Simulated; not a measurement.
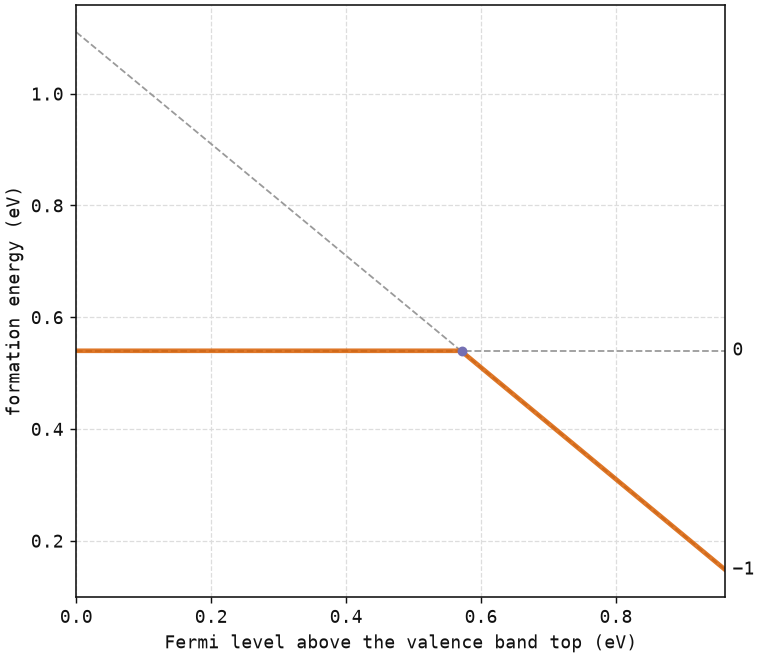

The plot gives the computed formation energy of each charge state against the Fermi level for Ba on In in In₂O₃. The thick line follows the lowest charge state; the axis spans the host's computed gap.

Starting cell:
```yaml
crystal:
  lattice:
    - [2.78760, 1.60940, 4.91900]
    - [-2.78760, 1.60940, 4.91900]
    - [0.00000, -3.21890, 4.91900]
  atoms:
    - { symbol: In, position: [0.64280, 0.64280, 0.64280] }
    - { symbol: In, position: [0.85720, 0.85720, 0.85720] }
    - { symbol: In, position: [0.35720, 0.35720, 0.35720] }
    - { symbol: In, position: [0.14280, 0.14280, 0.14280] }
    - { symbol: O, position: [0.04660, 0.75000, 0.45340] }
    - { symbol: O, position: [0.75000, 0.45340, 0.04660] }
    - { symbol: O, position: [0.45340, 0.04660, 0.75000] }
    - { symbol: O, position: [0.95340, 0.25000, 0.54660] }
    - { symbol: O, position: [0.54660, 0.95340, 0.25000] }
    - { symbol: O, position: [0.25000, 0.54660, 0.95340] }
```

Method: plane-wave DFT with PAW datasets, no spin-orbit coupling: charge states of a defect in a supercell, each relaxed, energies with the Fermi level at the host's valence band top, point-charge and alignment terms added, levels over that top; states with a carrier in a band of the host get no energy and no level, and a charge is named only where none of them lies lower; host gap over the whole zone. Level: PBE.

host atoms in supercell 40; wave cutoff 420 eV; k mesh 2×2×2; k shift (0.5, 0.5, 0.5) (mesh steps); xc grid 2; gaussian smearing 0.02 eV; start displacement 0 Å; electrons started on no chosen atoms; host gap 0.962 eV.

### Where do the charge transition levels lie?

The stable charge changes at 0.57 eV (0/−1) above the valence band top.

### Which charge is stable in p-type, intrinsic and n-type conditions?

Of the charges run, the lowest is 0 at the valence band top, 0 at mid-gap and −1 at the conduction band bottom, 0.96 eV higher.

### What is the formation energy at mid-gap?

With the Fermi level at mid-gap the formation energy is 0.5 eV against the elements' standard states.

Keep in mind: no random start, atoms held to the supercell's symmetry; potential alignment in doubt; small supercell.

Wall times with 40 atoms in the input: PBE single point, 3.2 s; PBE relaxation (2 runs), 25 s to 2 min each. They ran on 8 threads of Arm Neoverse V2. Launch command: `dft run input.yaml --threads 8 --pin off --max-ram 16384MiB --backend cpu --events-out ev --progress --plain --runs-dir out`. Each time covers all that its run computed. The machines were shared, and the program was a development build.
